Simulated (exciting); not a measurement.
Input file:

```
<input>
  <title>Cu2Se</title>
  <structure speciespath="./" tshift="false">
    <crystal scale="1">
      <basevect>0.000000000000 5.518000283907 5.518000283907</basevect>
      <basevect>5.518000283907 0.000000000000 5.518000283907</basevect>
      <basevect>5.518000283907 5.518000283907 0.000000000000</basevect>
    </crystal>
    <species speciesfile="Se.xml" rmt="2">
      <atom coord="0.000000000000 0.000000000000 0.000000000000"/>
    </species>
    <species speciesfile="Cu.xml" rmt="2">
      <atom coord="0.500000000000 0.500000000000 0.500000000000"/>
      <atom coord="0.750000000000 0.750000000000 0.750000000000"/>
    </species>
  </structure>
  <groundstate do="fromscratch" ngridk="8 8 8" rgkmax="9" gmaxvr="14" lmaxapw="10" lmaxmat="10" lmaxvr="8" xctype="GGA_PBE" stype="Fermi Dirac" swidth="0.00183747" nempty="20" ValenceRelativity="iora*" epsengy="1e-05" epspot="1e-05" maxscl="60" tforce="true" outputlevel="normal"/>
  <properties>
    <chargedensityplot>
      <plot3d>
        <box grid="21 21 21">
          <origin coord="0 0 0"/>
          <point coord="1 0 0"/>
          <point coord="0 1 0"/>
          <point coord="0 0 1"/>
        </box>
      </plot3d>
    </chargedensityplot>
    <elfplot>
      <plot3d>
        <box grid="21 21 21">
          <origin coord="0 0 0"/>
          <point coord="1 0 0"/>
          <point coord="0 1 0"/>
          <point coord="0 0 1"/>
        </box>
      </plot3d>
    </elfplot>
    <exccplot>
      <plot3d>
        <box grid="21 21 21">
          <origin coord="0 0 0"/>
          <point coord="1 0 0"/>
          <point coord="0 1 0"/>
          <point coord="0 0 1"/>
        </box>
      </plot3d>
    </exccplot>
  </properties>
</input>
```

Command:

```sh
OMP_NUM_THREADS=1 exciting_smp
```

Below, planes, directions and counts refer to the conventional cell (a = 5.84 Å, b = 5.84 Å, c = 5.84 Å, α = 90.00°, β = 90.00°, γ = 90.00°).

Space group F-43m.

Computed with Kohn-Sham DFT of a periodic cell, PBE, all-electron LAPW+lo, shipped species files (exciting sodium).

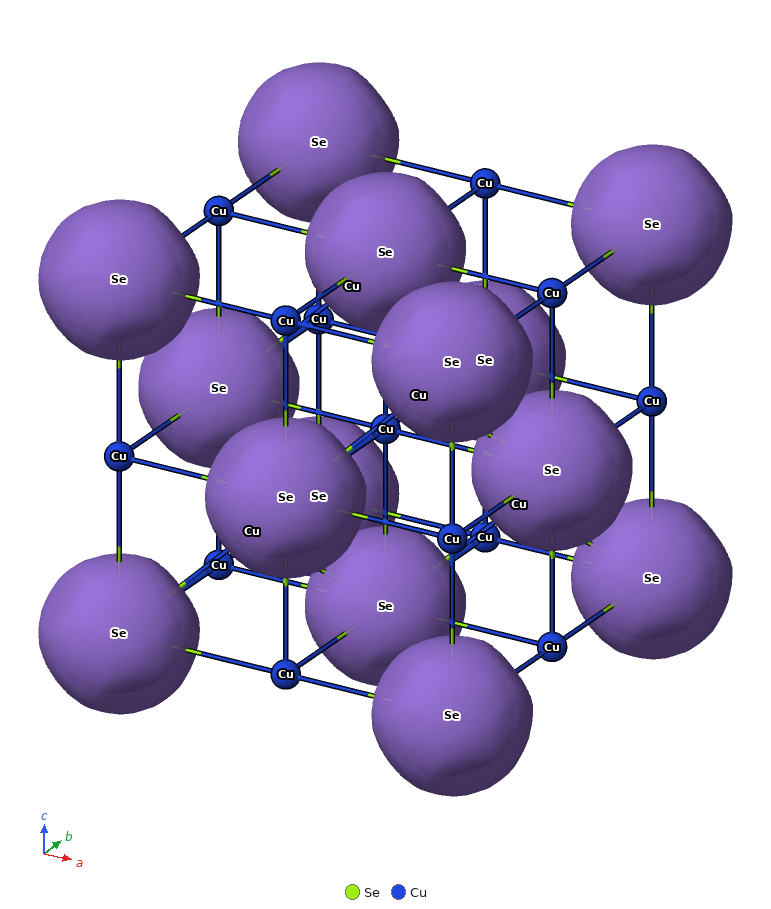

Cu2Se. Isosurface of the ELF at 0.6 (purple), seen at an oblique angle. Only the valence region is drawn (cores and ρ < 0.01 e/Å³ removed). Sticks mark near contacts.

Q: What do the ELF domains correspond to?

A: At this value the surface marks out four regions wrapped around Se (the valence shell of each), counted in one cell of 12 atoms. Regions shared between cells count once. Along the contacts the grid gives the following. Cu–Se (2.53 Å): the ELF peaks at about 0.70 in the valence shell of Se, 1.0 Å from its nucleus, and is about 0.45 at the midpoint. Cu–Se (2.92 Å): the ELF peaks at about 0.70 in the valence shell of Se, 1.1 Å from its nucleus, and drops to about 0.15 between the two atoms.

Time and hardware: the PBE single point behind this (3 atoms in its input) took 7.8 min (wall time) on one thread of Arm Neoverse V1. The host was shared with other jobs, which can slow a run.
